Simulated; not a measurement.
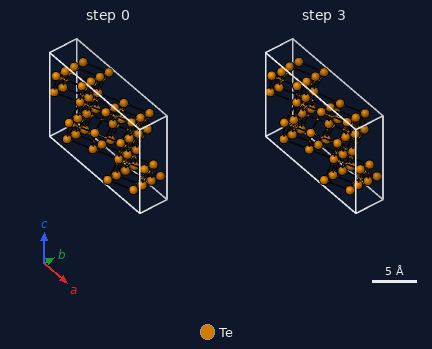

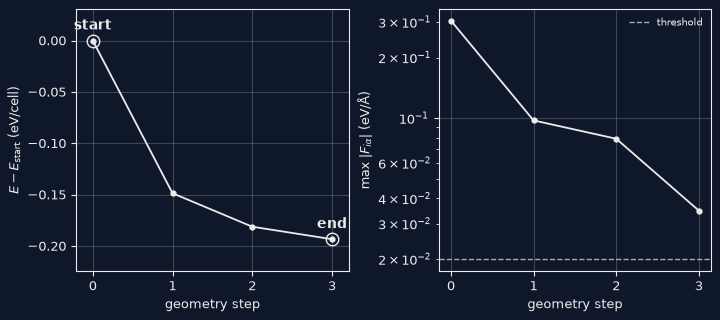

First and last geometry of a relaxation of a defect cell of composition Te, with the history of the run. Style: ball-and-stick. Shown: the conventional cell (2 times the calculation's cell), slightly off an axis. Lengths and directions refer to the drawn axes.

Case: Te vacancy after atom 7 has jumped, atoms relaxed.

These are results of DFT PBE, scalar-relativistic, plane waves, PAW, not measurements.

Input
```yaml
crystal:
  lattice:
    - [-6.7967353584, 3.9240969887, -5.5385641135]
    - [9.0623138112, 2.6160646592, -1.8461880378]
    - [2.2655784528, -9.1562263072, -1.8461880377]
  atoms:
    - { symbol: Te, position: [0.5, 0.8333333333, 0.1666666667] }
    - { symbol: Te, position: [0.5, 0.5, 0.5] }
    - { symbol: Te, position: [0.2142857143, 0.2619047619, 0.5952380952] }
    - { symbol: Te, position: [0.9285714286, 0.0238095238, 0.6904761905] }
    - { symbol: Te, position: [0.3571428571, 0.2142857143, 0.2142857143] }
    - { symbol: Te, position: [0.0714285714, 0.9761904762, 0.3095238095] }
    - { symbol: Te, position: [0.3571428571, -0.119047619, 0.5476190476] }
    - { symbol: Te, position: [0.2142857143, 0.9285714286, 0.9285714286] }
    - { symbol: Te, position: [0.0714285714, 0.6428571429, 0.6428571429] }
    - { symbol: Te, position: [0.7857142857, 0.4047619048, 0.7380952381] }
    - { symbol: Te, position: [0.2142857143, 0.5952380952, 0.2619047619] }
    - { symbol: Te, position: [0.9285714286, 0.3571428571, 0.3571428571] }
    - { symbol: Te, position: [0.6428571429, 0.119047619, 0.4523809524] }
    - { symbol: Te, position: [0.3571428571, 0.5476190476, 0.880952381] }
    - { symbol: Te, position: [0.0714285714, 0.3095238095, 0.9761904762] }
    - { symbol: Te, position: [0.7857142857, 0.0714285714, 0.0714285714] }
    - { symbol: Te, position: [0.6428571429, 0.7857142857, 0.7857142857] }
    - { symbol: Te, position: [0.7857142857, 0.7380952381, 0.4047619048] }
    - { symbol: Te, position: [0.9285714286, 0.6904761905, 0.0238095238] }
    - { symbol: Te, position: [0.6428571429, 0.4523809524, 0.119047619] }
basis:
  ecutwfc: 420
kpoints:
  mp_grid: { grid: [4, 4, 4] }
hamiltonian:
  xc: pbe
scf:
  occupations: { method: gaussian, width: 0.1 }
output:
  forces: true
  stress: true
  eigenvalues: true
  write_density: true
  write_potential: true
  elf: true
  volumetric_format: npy
relax:
  adjacent_minimum: "off"
  f_tol: 0.02
  max_steps: 50
```

Launched with:
```bash
dft run input.yaml --threads 4 --pin off --max-ram 9216MiB --backend cpu --events-out ev --progress --plain --runs-dir out
```

### Did the run converge, and what did it change?

The run was cut off at its time limit before it had confirmed the relaxation, so the last structure need not be the relaxed one. The largest moves, 0.18 Å, are those of Te7 and Te20. Te20 goes along −c. The lattice vectors keep their values. Among the contacts that change: Te12–Te20 3.202 → 3.027 Å, Te14–Te20 3.202 → 3.356 Å, Te10–Te13 3.202 → 3.054 Å, Te18–Te20 3.202 → 3.304 Å. Bond angles that change, for instance: Te15–Te14–Te17 180.0° → 174.2°, Te9–Te14–Te20 180.0° → 175.5°, Te13–Te7–Te17 90.1° → 86.2°. After 3 geometry steps the energy has fallen by 0.193 eV per cell of the calculation. The largest force component goes from 0.3 to 0.035 eV/Å.

| step | E − E(0), meV/atom | largest force component, eV/Å |
| --- | --- | --- |
| 0 | 0.00 | 0.3048 |
| 1 | -7.43 | 0.0975 |
| 2 | -9.06 | 0.0791 |
| 3 | -9.67 | 0.0348 |

Timing: the PBE relaxation behind this (20 atoms in its input) was stopped at its time limit after 6.6 min of wall time on 4 threads of Arm Neoverse V1, with a peak memory of 3.9 GiB. The host was shared, and the program was a development build.
